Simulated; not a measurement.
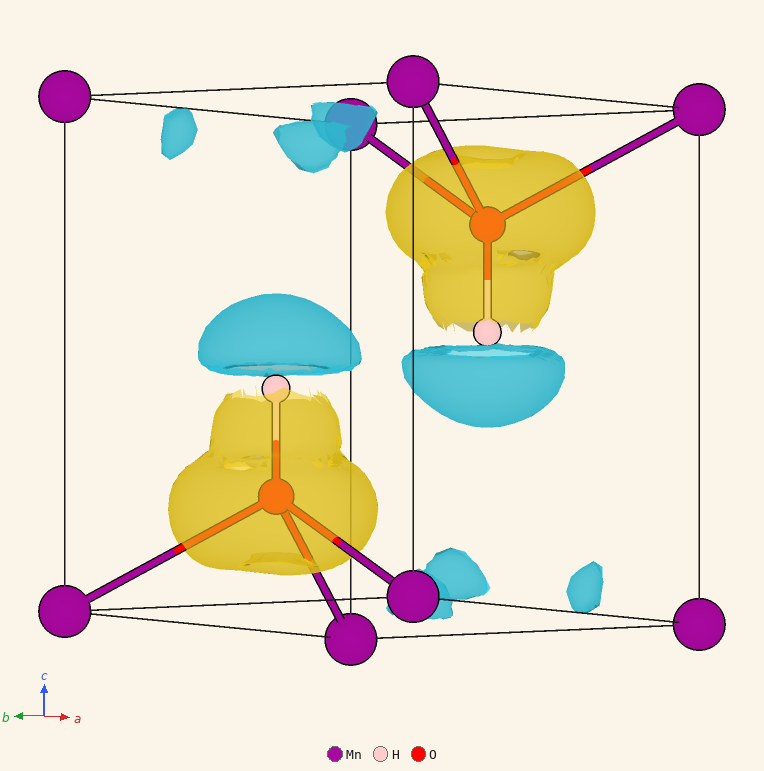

*MnH₂O₂. Deformation density (self-consistent density less superposed neutral spherical atoms): yellow surfaces at +0.06 and cyan ones at −0.06 e/Å³, in the conventional cell seen at an oblique angle (the regions close to the nuclei are left out). Cores are masked to 0.9 Å (Mn), 0.4 Å (H) and 0.6 Å (O).*

Space group Cm; the calculation finds a residual pressure of about 6 GPa at this fixed cell; spin-polarised. Net moment 5.0 μB in the 5-atom cell of the calculation; not all magnetic orders were tried. Effective Hubbard U: 3.9 eV on Mn d. The cell comes from a database of computed structures, not from a measurement.

Computed with DFT PBE+U, scalar-relativistic, plane waves, PAW.

In a PAW calculation such maps are meaningful between the atoms, not at the nuclei.

Question: Describe the bonding charge.

Answer: H–O (0.97 Å): Δρ is +0.37 e/Å³ at the midpoint (inside or at the edge of a masked core, so read it with care).
Mn–O (2.19 Å): Δρ is +0.018 e/Å³ at the midpoint (close to a masked core, so read it with care).
Mn–Mn (3.32 Å): Δρ is −0.04 e/Å³ at the midpoint.
Over the whole cell, outside the masked cores, the largest gain lies at the edge of the masked core of O, and the largest loss, 0.11 e/Å³, lies 0.5 Å from a hydrogen nucleus.
In all about 0.21 e an atom is rearranged against the free atoms.
Bader charges: Mn +1.53, H +0.55 and O −1.31 e.

Cost of the run: 100 s on 2 threads of Arm Neoverse N1, on a shared host, peak memory 0.66 GiB.
